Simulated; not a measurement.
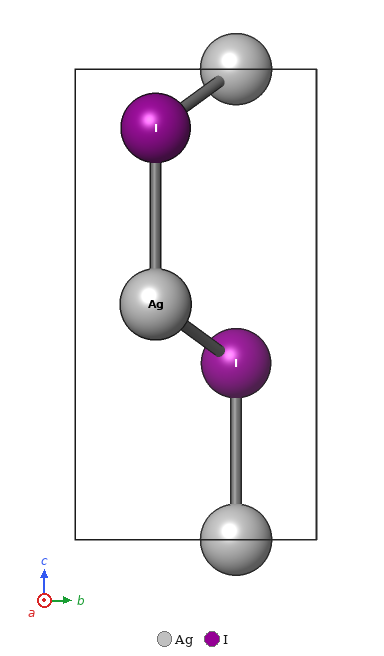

Ball-and-stick drawing of the structure, looking along the a axis. The box is the conventional unit cell; atoms on or close to its faces, edges and corners are drawn wherever they repeat.

Cell parameters: a = 4.580 Å, b = 4.580 Å, c = 7.735 Å, α = 90.00°, β = 90.00°, γ = 120.00°.

Bonding distances used: Ag–I up to 3.55 Å (cut-off distances).

What ratio of elements does the structure have?

Answer. AgI. The cell holds 2 Ag, 2 I, counting shared atoms by their share.

In how many dimensions do the bonds extend?

Answer. The bonds build a three-dimensional framework.

It goes back to a structure as deposited in the Crystallography Open Database. The cell was then strained or its atoms displaced on purpose. It went into a calculation with the program.

The run behind this (4 atoms in its input) took 2.2 min of wall time on one thread of Arm Neoverse V2, with a peak memory of 0.57 GiB. The host was shared, so the time is rough. The program was a development build.
